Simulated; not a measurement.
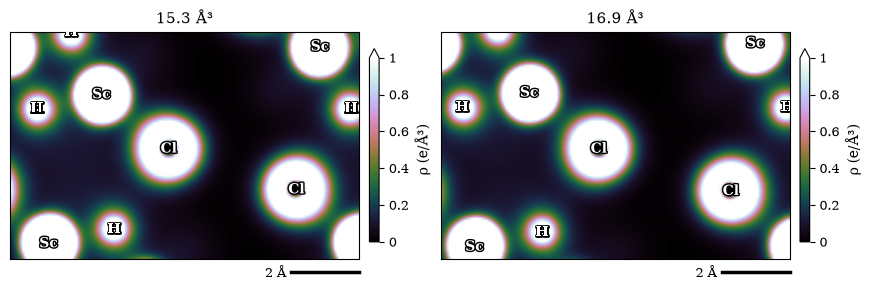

ScHCl. The valence charge density (pseudo) of cells scaled evenly to different volumes (given per atom above each panel), on the (101̄) plane of each (indices in the axes of the cell below), at one length scale and on one colour scale.

A structure from a database of computed crystals, not necessarily the ambient phase.

The calculation used an electronic-structure code, Kohn-Sham DFT of a periodic cell, PBE, built-in PAW.

In a PAW calculation such maps are meaningful between the atoms, not at the nuclei.

The largest cell:

```xyz
6
Lattice="3.5412 0.0000 0.0000 -1.7706 1.0223 9.3531 1.7706 -3.0668 0.0000" Properties=species:S:1:pos:R:3 pbc="T T T"
Sc    0.0000    0.0000    3.4055
Sc    3.5412   -2.0445    5.9477
Cl    1.7706   -1.0223    7.5862
Cl    1.7706   -1.0223    1.7669
H     0.0000    0.0000    5.4334
H     3.5412   -2.0445    3.9197
```

| volume (Å³/atom) | Sc–H contact in the plane (Å) | ρ at its midpoint (e/Å³) | pressure (GPa) | 
| --- | --- | --- | --- |
| 15.30 | 1.961 | 0.431 | 5.2 | 
| 15.95 | 1.988 | ? | ? | 
| 16.93 | 2.028 | 0.358 | −2.0 | 

Estimate the missing row, and compare with the calculation.

Answer. Over the known rows ln ρ falls by 2.77 per Å of Sc–H distance (the line through the two), which gives 0.400 e/Å³ at 1.988 Å; the calculation gives 0.399 e/Å³. For the pressure, a straight line in volume between the neighbouring rows gives 2.3 GPa; the calculation gives 1.9, lower because pressure rises ever faster on compression.

Run times: 3 timed runs behind this (PBE single point; inputs of 6 atoms) took 7.9 to 8.3 s of wall time each, on 2 threads of Arm Neoverse V1. Launch command: `dft run input.yaml --threads 2 --pin off --max-ram 5120MiB --backend cpu --events-out ev --progress --plain --runs-dir out`. The hosts were shared, and the program was a development build.
